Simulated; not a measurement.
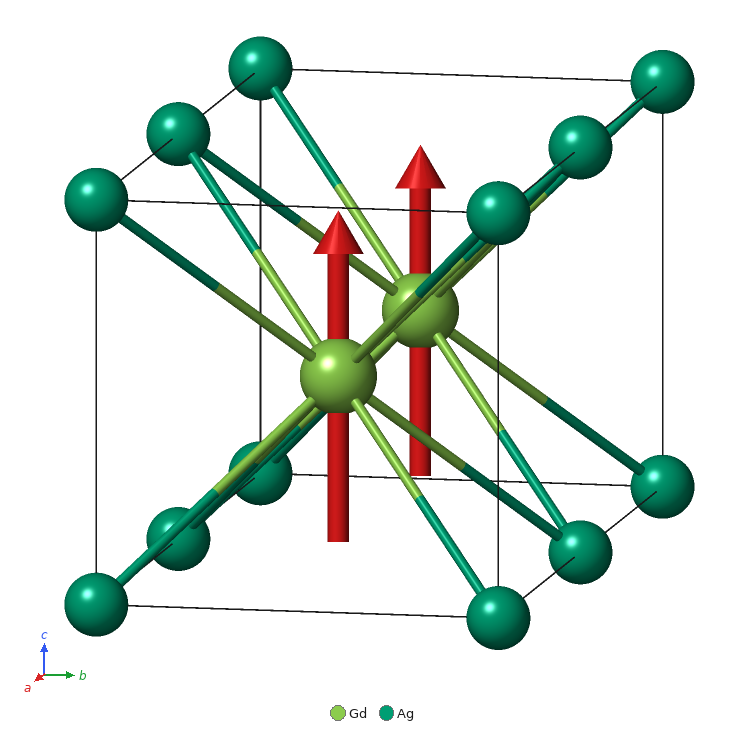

Crystal structure, ball-and-stick style, seen slightly off an axis. One simulation cell is framed, with atoms on its boundary repeated. Arrows are the site magnetic moments above 0.25 μB; longer means larger, and red and blue are up and down (without spin-orbit coupling the axis itself is arbitrary).

This is the lowest state found for GdAg. Results below were computed with DFT, PAW plane waves, PBE; the settings were a basis cut at 420 eV, k-points on a 4×7×7 grid, Gaussian smearing of 0.025 eV, collinear spins.

How are the moments ordered?

Answer. Ferromagnetic (within this cell). Site moments: 2 Gd +7.0 μB. The net spin moment of the whole cell is 14.5 μB, including what lies between the atoms and on sites without an arrow.

Note that this is a structure as deposited in the Crystallography Open Database, scaled to 97.7 % of the listed volume, and that it hasn't been relaxed. It was the input of a calculation with the program.

Timing: the run behind this (4 atoms in its input) took 27 s on one thread (processor not recorded). The program was a development build.
